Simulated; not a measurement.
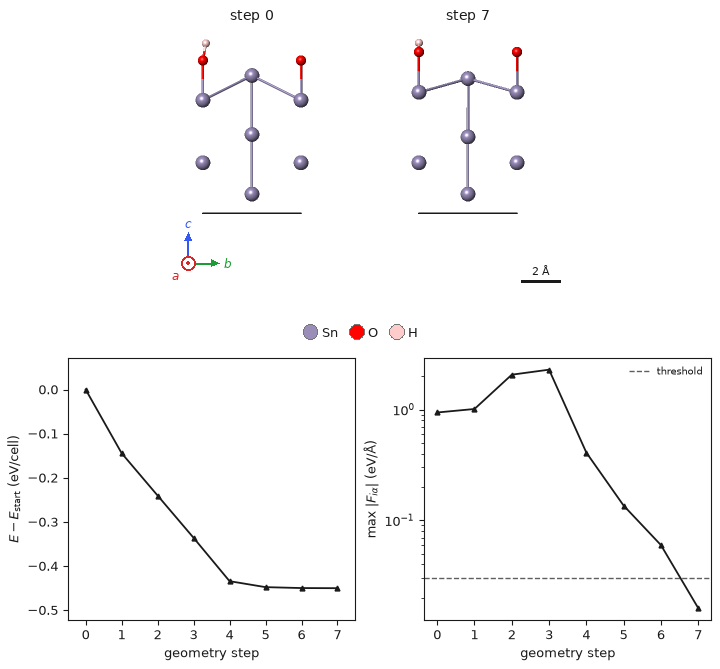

First and last geometry of a constrained relaxation of a slab of composition Sn5HO (cut from the I4/mmm phase), with the history of the run. A ball-and-stick model of the 2 × 1 repeat of the cell, outlined in the plane, without the vacuum, seen along the a axis.

Case: OH put over a Sn atom of a lower plane. The slab is the (1 0 0) face of Sn with OH on it. 2 atoms are held fixed.

Computed with DFT PBEsol, scalar-relativistic, plane waves, PAW. Set-up: plane-wave cutoff 420 eV; k-point mesh 9 × 6 × 1; occupations gaussian; smearing width 0.1 eV; no spin polarisation; dipole correction; atoms relaxed in a fixed cell; force threshold 0.03 eV/Å; at most 70 steps.

### What do the curves and the structures tell?

It converged. Over 7 geometry steps the energy falls by 0.450 eV per cell of the calculation. The largest force component left free by the constraints goes from 0.94 to 0.016 eV/Å. The O atom moves most: 0.54 Å at 36° to the normal (+c side). By element the largest moves are O 0.54 Å, Sn 0.40 Å, H 0.23 Å. The cell doesn't change. Near-neighbour distances that change, for instance: Sn–Sn 3.265 → 3.069 Å, Sn–Sn 3.265 → 3.110 Å, Sn–Sn 3.080 → 2.956 Å, O–Sn 2.053 → 2.110 Å. Bond angles that change, for instance: Sn–O–H 155.6° → 109.9°, Sn–Sn–Sn 134.1° → 153.4°, Sn–Sn–O 67.0° → 81.8°.

Limits of the set-up: the cell has an odd number of electrons but was run without spin polarisation; the periodic images lie only 3.2 Å apart, so the values are limited by the cell's size.

Timing: the PBEsol relaxation behind this (7 atoms in its input) took 1.8 min of wall time on 2 threads of Intel Xeon Platinum 8559C (Emerald Rapids), with a peak memory of 0.89 GiB. Command: `dft run input.yaml --threads 2 --pin off --max-ram 5120MiB --backend cpu --events-out ev --progress --plain --runs-dir out`. The host was shared with other jobs. The program was a development build.
